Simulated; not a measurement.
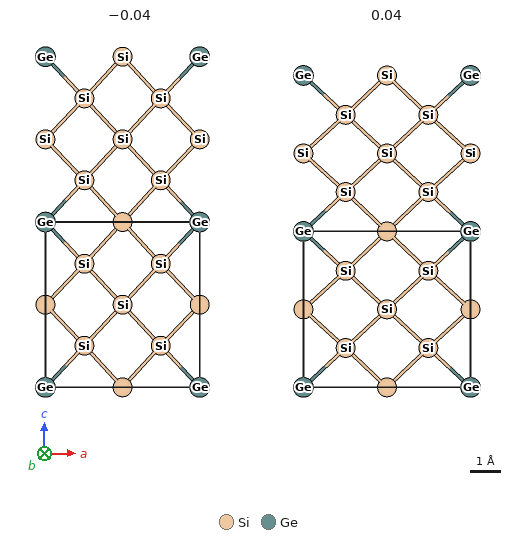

Crystalline Si$_{7}$Ge (set up in P-43m), under biaxial strain in the a–b plane (c and atoms relaxed), with energies (extrapolated to zero smearing) counted from the relaxed crystal, which is the row at zero. The picture shows the first and the last member. The picture is a ball-and-stick view of the cell of the calculation, repeated 1 × 1 × 2 with one cell outlined, seen along the b axis.

Computed with an electronic-structure code: DFT r2SCAN, scalar-relativistic, plane waves, PAW. Set-up: plane-wave cutoff 500 eV; k-point mesh 8 × 8 × 8; occupations gaussian; smearing width 0.02 eV; no spin polarisation; force threshold 0.008 eV/Å.

```json
{"strain": "−0.04", "energy (meV/atom)": "39.68", "a (Å)": "5.249", "c (Å)": "5.627", "band gap (eV)": "0.20"}
{"strain": "−0.02", "energy (meV/atom)": "9.60", "a (Å)": "5.359", "c (Å)": "5.548", "band gap (eV)": "0.42"}
{"strain": "0.0", "energy (meV/atom)": "0.00", "a (Å)": "5.468", "c (Å)": "5.468", "band gap (eV)": "0.59"}
{"strain": "0.02", "energy (meV/atom)": "?", "a (Å)": "?", "c (Å)": "?", "band gap (eV)": "?"}
{"strain": "0.04", "energy (meV/atom)": "33.67", "a (Å)": "5.687", "c (Å)": "5.308", "band gap (eV)": "0.11"}
```

### Estimate the missing row from the others, and compare with the calculation.

A parabola through three neighbouring rows (−0.02, 0.0, 0.04) gives, with Lagrange weights, (−0.3333)(9.60) + (1.0000)(0.00) + (0.3333)(33.67) = 8.02 meV/atom. The calculation gives 8.71 meV/atom (a = 5.577 Å, c = 5.389 Å). The estimate is 0.69 meV/atom too low. For the gap a parabola through the rows −0.02, 0.0, 0.04 gives 0.49 eV, and the calculation 0.42 eV (semilocal gaps, lower than measured ones as a rule). From the first member to the last: Ge–Si 2.352 → 2.433 Å, Si–Si 2.321 → 2.401 Å.

The whole series:

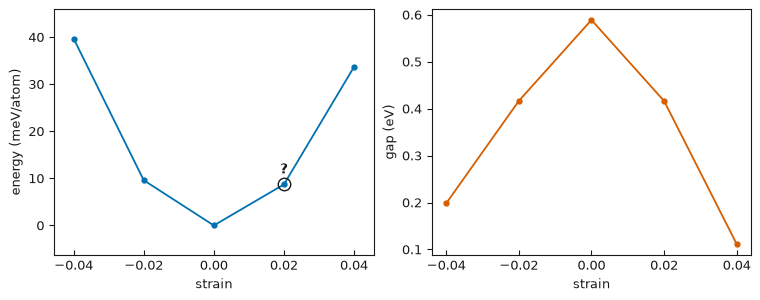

Whether another phase lies lower wasn't checked.

Wall-clock times with 8 atoms in the input, where recorded: r2SCAN single point, 9.8 s; r2SCAN cell relaxation (4 runs), 69 to 82 s each. They ran on 2 threads of Intel Xeon Platinum 8488C (Sapphire Rapids). Launch command: `dft run input.yaml --threads 2 --pin off --max-ram 5120MiB --backend cpu --events-out ev --progress --plain --runs-dir out`. This isn't a like-for-like benchmark. The hosts were shared, so the times are rough. The program was a development build.
